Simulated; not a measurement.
System: Ga2AsP, space group R3m (No. 160), 4 atoms in the primitive cell.

```xyz
4
Lattice="1.9651 1.1346 6.4173 -1.9651 1.1346 6.4173 0.0000 -2.2691 6.4173" Properties=species:S:1:pos:R:3 pbc="T T T"
As    0.0000    0.0000   16.8466
Ga    0.0000    0.0000    9.5779
Ga    0.0000    0.0000    0.0471
P     0.0000    0.0000    7.2190
```

PBEsol, built-in PAW earlier set, no spin polarisation, no spin-orbit coupling, 8×8×8 k mesh, 1020 eV cutoff, Fermi-Dirac smearing of 0.05 eV.

Predict the main features of the band structure. The path is Γ–L–B1|B–Z–Γ–X|Q–F–P1–Z|L–P.

The bands leave a gap. The gap along this path is 0.93 eV and direct: both edges lie at Γ. Two bands meet at the valence-band top at Γ: it is doubly degenerate (spin aside). The next level lies only 0.10 eV lower. The top valence band spans 2.4 eV and the lowest conduction band 2.5 eV. The direct gaps are 2.29 eV at F, 0.93 eV at Γ and 2.74 eV at P.

Spin-orbit coupling is left out, which matters for As. The PAW data sets were made with another functional. LDA, GGA and most meta-GGA functionals understate gaps. The cell comes from a database of computed structures, and whether it is the stable form of this composition wasn't checked. In reduced coordinates of the cell that was run, L is (0.5, 0, 0), B1 is (0.5, 0.188, −0.188), B is (0.812, 0.5, 0.188), Z is (0.5, 0.5, 0.5), X is (0.344, 0, −0.344), Q is (0.656, 0.344, 0), F is (0.5, 0.5, 0), P1 is (0.656, 0.656, 0.188) and P is (0.812, 0.344, 0.344).

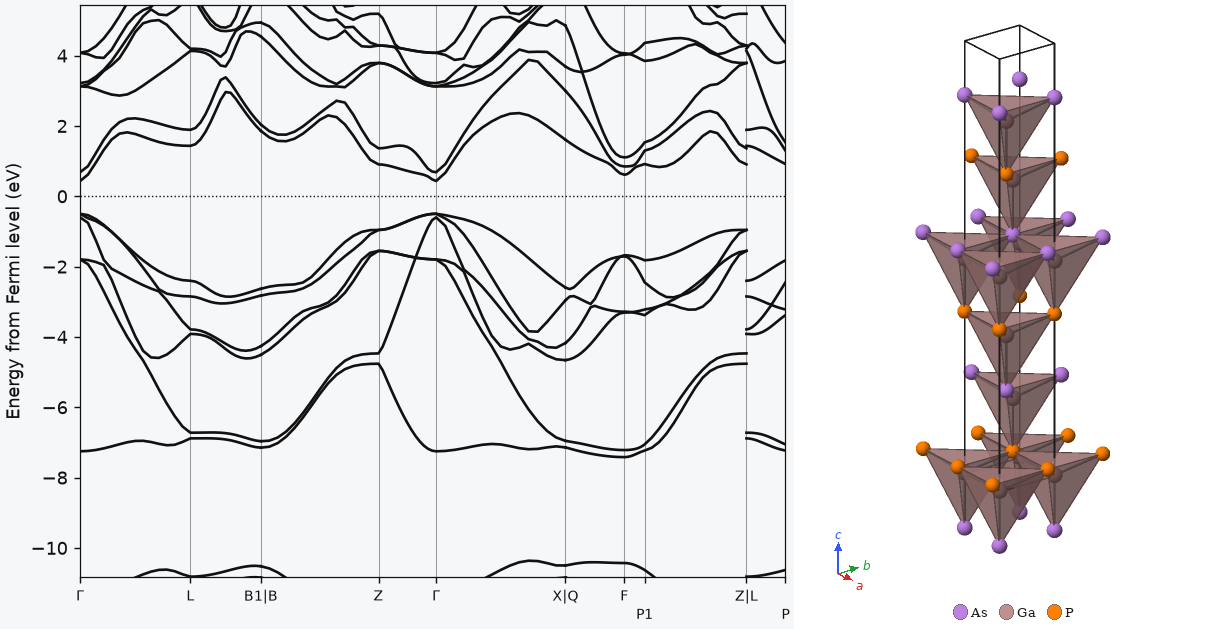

Band structure, beside the structure. Energies are counted from the Fermi level.

Timing: the PBEsol band structure behind this (4 atoms in its input) needed 54 s of wall time on 2 threads of AMD EPYC 9R45 (Zen 5), with a peak memory of 1.5 GiB. Launch command: `dft run input.yaml --threads 2 --pin off --max-ram 5632MiB --backend cpu --events-out ev --progress --plain --runs-dir out`. The host was shared, so the time is rough. The program was a development build.
